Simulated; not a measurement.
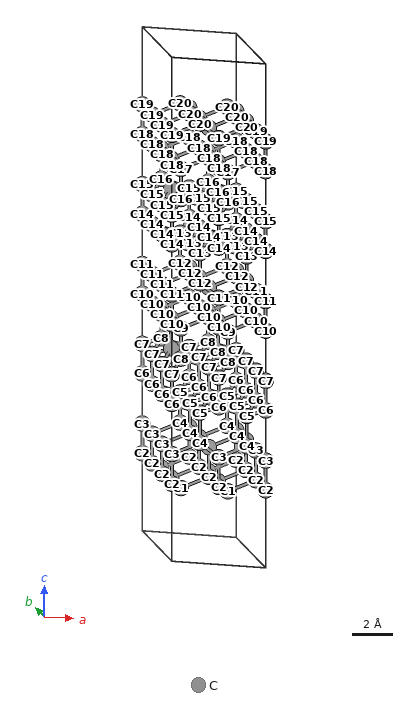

**Figure 1.** The input geometry of run 1 (ball-and-stick view of the 2 × 3 repeat of the cell, with the vacuum cut short, seen slightly off an axis; atoms are numbered from 1 in the order of the input). An atom can appear more than once, as a periodic image.

# Mending a single-point calculation on C

System: C (slab, 20 atoms in the cell).
Method of run 1: DFT PBEsol, scalar-relativistic, plane waves, PAW, no spin polarisation.

The structure derives from an entry of the Crystallography Open Database. The run did not end well. Text and figures count atoms from 1; the logs count them from 0 in places.

## Input file, run 1
```yaml
crystal:
  lattice:
    - [2.5053676368, 0.0, 0.0]
    - [-1.2526838184, 2.1697120193, 0.0]
    - [0.0, 0.0, 34.1007856675]
  atoms:
    - { symbol: C, position: [0.3333333333, 0.6666666667, 0.2199362816] }
    - { symbol: C, position: [0.0, 0.0, 0.2351067616] }
    - { symbol: C, position: [0.0, 0.0, 0.2801628792] }
    - { symbol: C, position: [0.6666666667, 0.3333333333, 0.2953333591] }
    - { symbol: C, position: [0.6666666667, 0.3333333333, 0.3411188714] }
    - { symbol: C, position: [0.0, 0.0, 0.3562893514] }
    - { symbol: C, position: [0.0, 0.0, 0.401345469] }
    - { symbol: C, position: [0.3333333333, 0.6666666667, 0.416515949] }
    - { symbol: C, position: [0.3333333333, 0.6666666667, 0.4623014612] }
    - { symbol: C, position: [0.0, 0.0, 0.4774719412] }
    - { symbol: C, position: [0.0, 0.0, 0.5225280588] }
    - { symbol: C, position: [0.6666666667, 0.3333333333, 0.5376985388] }
    - { symbol: C, position: [0.6666666667, 0.3333333333, 0.583484051] }
    - { symbol: C, position: [0.0, 0.0, 0.598654531] }
    - { symbol: C, position: [0.0, 0.0, 0.6437106486] }
    - { symbol: C, position: [0.3333333333, 0.6666666667, 0.6588811286] }
    - { symbol: C, position: [0.3333333333, 0.6666666667, 0.7046666409] }
    - { symbol: C, position: [0.0, 0.0, 0.7198371208] }
    - { symbol: C, position: [0.0, 0.0, 0.7648932384] }
    - { symbol: C, position: [0.6666666667, 0.3333333333, 0.7800637184] }
basis:
  ecutwfc: 420
kpoints:
  mp_grid: { grid: [12, 12, 1] }
hamiltonian:
  xc: pbesol
scf:
  occupations: { method: gaussian, width: 0.05 }
  max_iter: 5
output:
  forces: true
  stress: true
  eigenvalues: true
efield:
  axis: 3
  dipole_correction: true
  ramp_width: 0.04
```

Launched with:
```bash
dft run input.yaml --threads 2 --pin off --max-ram 5120MiB --backend cpu --events-out ev --progress --plain --runs-dir out
```

Hardware: 2 threads of Arm Neoverse V1, 24 GiB of memory available, shared host.

## Output, shortened to warnings, some set-up lines, iterations and results (run 1)
```
WARN: efield: at this solve's end the planar-averaged density reaches 1.87e-5 e/Å³ inside the ramp window [0.9507, 0.0493] (bound 1e-5 e/Å³), and -1.68e-5 e/Å³ on another of its planes; by the running means of the window's planes the mean density over a ramp is at most 1.30e-5 e/Å³, which is held to the bound (the quickstart, § The vacuum guard, A window that rings); the window's nearer edge …
Error: did not converge after 5 iterations: dr2 = 1.26e-1 (threshold 1.00e-7), under the density mixer `msr1`, which `scf.mixing.algorithm: auto` chose by the deck's other keys (type `scf.mixing.algorithm: msr1` to keep it); raise `scf.max_iter`, which need not help a stalled SCF, or adjust the mixing (`scf.mixing`) or, under a smearing, its width (`scf.occupations.width`, in either direction: …
Basis set: ecut = 420 eV, 3575 PW (Γ), exchange–correlation on 36×36×480 points (8 copies of the dense FFT grid, shifted against one another)
Symmetry: 6 space group operations
k-points: 19 of 144 (time reversal used)
Initial density: superposition of atomic densities (neutral atoms: chi_scale 0, normalization atom), corrected by the library's trained network
[...]
SCF iter   1: F=—  HF=-4928.075431 eV  |F-HF|=—  |Δ(HF+E_count)|=         —  Δρ=1.47e-2  dr2=9.95e-1  ethr=1.77e-3  p=0.000 e·Å  D=2.31e-13 V/Å  ΔV_dip=-0.00 eV  …
SCF iter   2: F=—  HF=-4927.998846 eV  |F-HF|=—  |Δ(HF+E_count)|=   7.66e-2  Δρ=8.25e-3  dr2=4.23e-1  ethr=1.24e-3  p=0.000 e·Å  D=1.30e-5 V/Å  ΔV_dip=-0.00 eV  …
SCF iter   3: F=—  HF=-4928.068152 eV  |F-HF|=—  |Δ(HF+E_count)|=   6.93e-2  Δρ=9.29e-3  dr2=1.20e0  ethr=5.29e-4  p=0.000 e·Å  D=1.73e-5 V/Å  ΔV_dip=-0.00 eV  …
SCF iter   4: F=—  HF=-4927.961156 eV  |F-HF|=—  |Δ(HF+E_count)|=   1.07e-1  Δρ=5.43e-3  dr2=1.91e-1  ethr=5.29e-4  p=0.000 e·Å  D=9.65e-6 V/Å  ΔV_dip=-0.00 eV  …
SCF iter   5: F=—  HF=-4927.957107 eV  |F-HF|=—  |Δ(HF+E_count)|=   4.05e-3  Δρ=4.45e-3  dr2=1.26e-1  ethr=2.38e-4  p=0.000 e·Å  D=6.68e-7 V/Å  ΔV_dip=-0.00 eV  …
WARN: efield: at this solve's end the planar-averaged density reaches 1.87e-5 e/Å³ inside the ramp window [0.9507, 0.0493] (bound 1e-5 e/Å³), and -1.68e-5 e/Å³ on another of its planes; by the running means of the window's planes the mean density over a ramp is at most 1.30e-5 e/Å³, which is held …
[...]
```

### What went wrong, and how is the input to be mended?

The run did not converge: “did not converge after 5 iterations: dr2 = 1.26e-1 (threshold 1.00e-7), under the density mixer `msr1`, which `scf.mixing.algorithm: auto` chose by the deck's other keys (type `scf.mixing.algorithm: msr1` to keep it) …” Its last values aren't those of a finished run. Warnings of the run: the density in the vacuum is higher than it should be, so vacuum levels may be off. Likely cause: The residual was still falling when the limit of 5 iterations cut the run off.

A run of the same system that converges differs from this input as follows (lines with − go, lines with + come):
```diff
-  max_iter: 5
+  n_extra_bands: 30
```

## Output, shortened to warnings, some set-up lines, iterations and results (run 2)
```
Basis set: ecut = 420 eV, 3575 PW (Γ), exchange–correlation on 36×36×480 points (8 copies of the dense FFT grid, shifted against one another)
Symmetry: 6 space group operations
k-points: 19 of 144 (time reversal used)
Initial density: superposition of atomic densities (neutral atoms: chi_scale 0, normalization atom), corrected by the library's trained network
[...]
SCF iter   1: F=—  HF=-4928.077834 eV  |F-HF|=—  |Δ(HF+E_count)|=         —  Δρ=1.46e-2  dr2=9.86e-1  ethr=1.77e-3  p=0.000 e·Å  D=2.31e-13 V/Å  ΔV_dip=-0.00 eV  …
SCF iter   2: F=—  HF=-4928.001878 eV  |F-HF|=—  |Δ(HF+E_count)|=   7.60e-2  Δρ=8.26e-3  dr2=4.24e-1  ethr=1.23e-3  p=-0.000 e·Å  D=-1.19e-5 V/Å  ΔV_dip=0.00 eV  …
SCF iter   3: F=—  HF=-4928.064470 eV  |F-HF|=—  |Δ(HF+E_count)|=   6.26e-2  Δρ=9.25e-3  dr2=1.15e0  ethr=5.30e-4  p=-0.000 e·Å  D=-1.86e-6 V/Å  ΔV_dip=0.00 eV  …
SCF iter   4: F=—  HF=-4927.959122 eV  |F-HF|=—  |Δ(HF+E_count)|=   1.05e-1  Δρ=5.37e-3  dr2=1.79e-1  ethr=5.30e-4  p=-0.000 e·Å  D=-7.94e-6 V/Å  ΔV_dip=0.00 eV  …
SCF iter   5: F=—  HF=-4927.957023 eV  |F-HF|=—  |Δ(HF+E_count)|=   2.10e-3  Δρ=4.31e-3  dr2=1.20e-1  ethr=2.23e-4  p=-0.000 e·Å  D=-8.73e-6 V/Å  ΔV_dip=0.00 eV  …
[... 11 lines ...]
SCF iter  17: F=—  HF=-4927.936627 eV  |F-HF|=—  |Δ(HF+E_count)|=   9.44e-7  Δρ=8.63e-6  dr2=2.35e-7  ethr=5.28e-10  p=0.000 e·Å  D=1.33e-7 V/Å  ΔV_dip=-0.00 eV  …
SCF iter  18: F=—  HF=-4927.936628 eV  |F-HF|=—  |Δ(HF+E_count)|=   3.14e-7  Δρ=6.30e-6  dr2=1.72e-7  ethr=2.94e-10  p=0.000 e·Å  D=1.20e-7 V/Å  ΔV_dip=-0.00 eV  …
SCF iter  19: F=—  HF=-4927.936628 eV  |F-HF|=—  |Δ(HF+E_count)|=   8.77e-8  Δρ=5.22e-6  dr2=1.26e-7  ethr=2.15e-10  p=0.000 e·Å  D=9.03e-8 V/Å  ΔV_dip=-0.00 eV  …
SCF iter  20: F=-4927.936628 eV  HF=-4927.936628 eV  |F-HF|=4.56e-9  |Δ(HF+E_count)|=   1.86e-8  Δρ=3.12e-6  dr2=4.77e-8  ethr=1.25e-10  p=0.000 e·Å  D=6.80e-8 V/Å  …
SCF 1 converged in 20 iterations: F = -4927.936628 eV  dr2 = 4.77e-8
SCF converged after 20 iterations
Free energy (F): -4927.936628 eV
Harris-Foulkes:  -4927.936628 eV  (|F-HF|=4.56e-9)
Internal energy: -4927.915065 eV  (E = F + TS)
E sigma→0 (E₀):  -4927.925846 eV
Entropy (-TS):   -0.021563 eV (-1.078 meV/atom)
Fermi energy:    6.460058 eV
Dipole field:    D = 0.000006 V/Å  (p = 0.000006 e·Å, saw-weighted, corrected)
Work function:   Φ+ = 5.6181 eV   Φ− = 5.6183 eV
Levels:          The Fermi level and band energies are counted from a zero that moves with the ramp; work functions are not
--- Per-component energies (eV) ---
  E_band       = -264.361099
  E_kinetic    = 1834.653693
  E_local      = -95818.927488  (includes V_loc(G=0)·N_el)
  E_nonlocal   = 535.820329
  E_hartree    = 47259.875734
  E_xc         = -964.714497
  E_vxc        = -1200.948281  (∫ρ·V_xc dr)
  E_paw        = -1905.939796  (= ΣΔE_a)
  E_vpaw       = -134.673054  (= ΣTr[D̂ρ^β])
  E_aug_tail   = 0.000168  (compensation charges beyond the density's cutoff)
  E_efield     = 0.000000  (sawtooth field / dipole correction)
  E_vefield    = 0.000000  (∫n·V_field dr)
  E_ewald      = 44130.894782
  E_core_change = 0.422010  (= ΣΔE_core)
  E_smearing   = -0.021563  (= −TS)
  E_closure    = -0.000000  (closes the sum)
  Σ components = -4927.936628   (vs F -4927.936628, Δ=0.00e0)
--- Forces (eV/Å), atoms counted from 1 ---
  atom   1  C      0.00000000     0.00000000     4.24528955
  atom   2  C     -0.00000000    -0.00000000    -4.79754377
  atom   3  C      0.00000000     0.00000000     0.82508328
  atom   4  C      0.00000000    -0.00000000    -0.37596908
  atom   5  C      0.00000000    -0.00000000     0.16096620
  atom   6  C      0.00000000     0.00000000    -0.07857865
  atom   7  C      0.00000000    -0.00000000     0.03531845
  atom   8  C      0.00000000     0.00000000    -0.01980450
  atom   9  C      0.00000000     0.00000000     0.01267584
  atom  10  C      0.00000000    -0.00000000    -0.00888131
  atom  11  C      0.00000000     0.00000000     0.00889702
  atom  12  C      0.00000000    -0.00000000    -0.01253074
  atom  13  C      0.00000000    -0.00000000     0.01966098
  atom  14  C      0.00000000     0.00000000    -0.03539568
  atom  15  C      0.00000000    -0.00000000     0.07863892
  atom  16  C      0.00000000     0.00000000    -0.16096551
  atom  17  C      0.00000000     0.00000000     0.37596811
  atom  18  C     -0.00000000    -0.00000000    -0.82508395
  atom  19  C      0.00000000     0.00000000     4.79754679
  atom  20  C     -0.00000000    -0.00000000    -4.24529156
  max |Σ_I F_I| component: 3.79e-7 eV/Å
--- Stress (GPa, compression-positive) ---
        0.099422       0.000000       0.000000
        0.000000       0.099422       0.000000
[...]
```

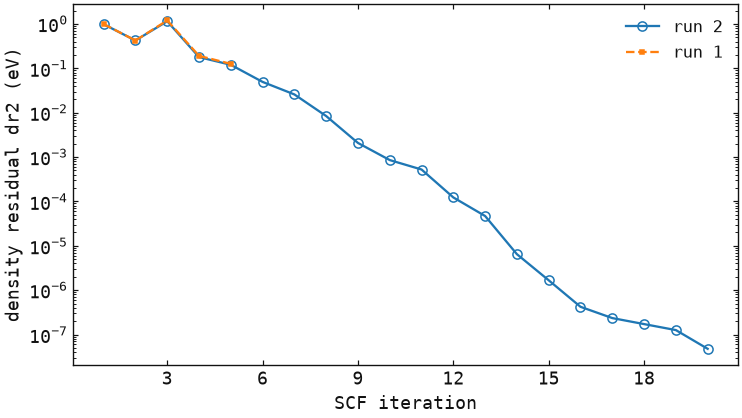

**Figure 2.** Convergence of the two runs: density residual dr2 against the SCF iteration. Run 2 takes 20 iterations in all, and run 1 stops after 5.

## The two runs side by side

```tsv
quantity	run 1	run 2
outcome	not converged	converged
free energy per atom (eV)	–	−246.3968
gap on the mesh (eV)	–	0.00
work function (eV)	–	5.62
largest force (eV/Å)	–	4.798
SCF iterations	–	20
irreducible k-points	–	19
plane waves at Γ	–	3575
wall time (shared host)	20 s	21 s
```
